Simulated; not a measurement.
```
CELL_PARAMETERS angstrom
5.57393 0.00000 0.00000
-2.78697 4.82717 0.00000
0.00000 0.00000 13.45674
ATOMIC_POSITIONS crystal
La 0.00000 0.00000 0.25000
La 0.66667 0.33333 0.58333
La 0.33333 0.66667 0.91667
La 0.66667 0.33333 0.08333
La 0.33333 0.66667 0.41667
La 0.00000 0.00000 0.75000
Ga 0.00000 0.00000 0.00000
Ga 0.66667 0.33333 0.33333
Ga 0.33333 0.66667 0.66667
Ga 0.33333 0.66667 0.16667
Ga 0.00000 0.00000 0.50000
Ga 0.66667 0.33333 0.83333
O 0.56260 0.00000 0.25000
O 0.22926 0.33333 0.58333
O 0.89593 0.66667 0.91667
O 0.00000 0.56260 0.25000
O 0.66667 0.89593 0.58333
O 0.33333 0.22926 0.91667
O 0.43740 0.43740 0.25000
O 0.10407 0.77074 0.58333
O 0.77074 0.10407 0.91667
O 0.10407 0.33333 0.08333
O 0.77074 0.66667 0.41667
O 0.43740 0.00000 0.75000
O 0.66667 0.77074 0.08333
O 0.33333 0.10407 0.41667
O 0.00000 0.43740 0.75000
O 0.22926 0.89593 0.08333
O 0.89593 0.22926 0.41667
O 0.56260 0.56260 0.75000
```

Space group R-3c; Hubbard U of 4 eV on O p only.

Computed with DFT PBE+U, scalar-relativistic, plane waves, PAW.

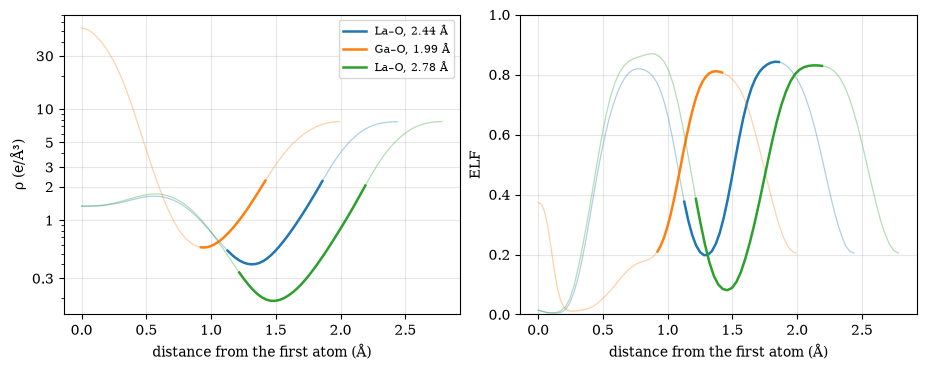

LaGaO₃. Valence pseudo-density and ELF along straight lines between neighbouring atoms. Thin, pale parts lie inside the atomic spheres.

Core electrons are frozen (PAW), and the valence fields are smoothed inside the atomic spheres.

Q: Compare the contacts.

A: La–O (2.44 Å): ρ is about 0.43 e/Å³ halfway; the ELF is about 0.25 at the midpoint: a closed-shell, largely ionic contact.
Ga–O (1.99 Å): the density is about 0.58 e/Å³ at the midpoint; the ELF peaks at about 0.80 in the valence shell of O, 0.6 Å from its nucleus, and is about 0.30 at the midpoint (no localised pair shows between them).
La–O (2.78 Å): the density is about 0.2 e/Å³ at the midpoint; the ELF is about 0.10 at the midpoint; a closed-shell, largely ionic contact.

The PBE+U cell relaxation behind this (10 atoms in its input) took 18 s of wall time on 8 threads of Arm Neoverse V1, with a peak memory of 0.94 GiB. Launch command: `dft run input.yaml --threads 8 --pin off --max-ram 14336MiB --backend cpu --events-out ev --progress --plain --runs-dir out`. The host was shared, and the program was a development build.
